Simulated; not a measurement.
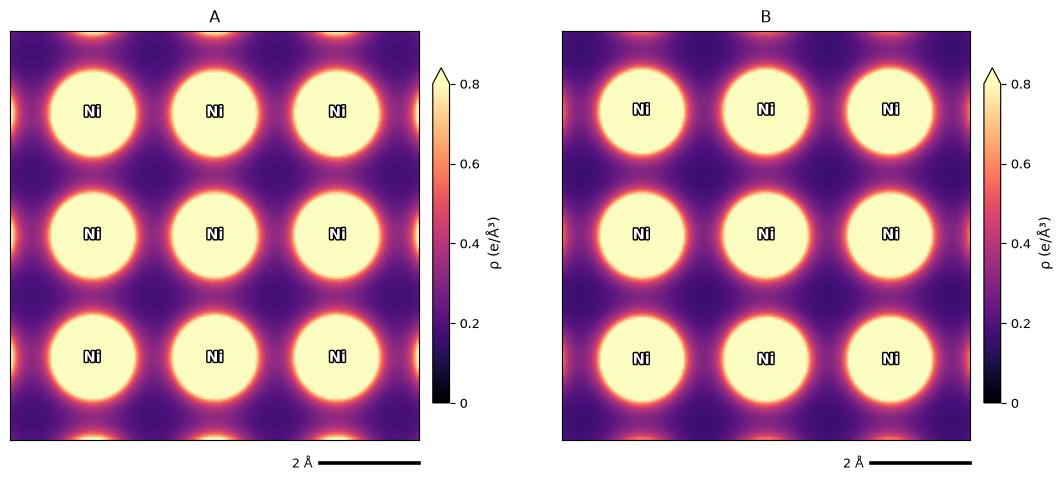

Ni. The valence charge density (pseudo) of two cells that differ in size, on the (101) plane of each (indices in the axes of the calculation cell), at one length scale and on one colour scale; one has 10.8 and the other 11.3 Å³ an atom.

All numbers below come from an electronic-structure code, DFT, LDA, PAW with the program's default frozen-core files, scalar-relativistic.

Core electrons are frozen (PAW), and the valence fields are smoothed inside the atomic spheres.

The larger cell:

```
Ni
1.0
     0.00000    1.78256    1.78256
     1.78256    0.00000    1.78256
     1.78256    1.78256    0.00000
Ni
1
Direct
  0.00000 0.00000 0.00000
```

The smaller cell: a = 2.479 Å, b = 2.479 Å, c = 2.479 Å, α = 60.00°, β = 60.00°, γ = 60.00°.

**Which panel shows the smaller cell, and what does the compression change?**

Panel A is the smaller cell, by 5 % in volume. From the larger cell to the smaller, Ni–Ni goes from 2.52 to 2.48 Å, and the density at its midpoint from 0.3 to 0.33 e/Å³; the pressure goes from −23 to −15 GPa.

Of two timed runs behind this, the shorter took 6 s of wall time and the longer 6.2 s, on one thread of Intel Xeon 6975P-C (Granite Rapids). Launch command: `dft run input.yaml --threads 1 --pin off --max-ram 3072MiB --backend cpu --events-out ev --progress --plain --runs-dir out`. The hosts were shared, and the program was a development build.
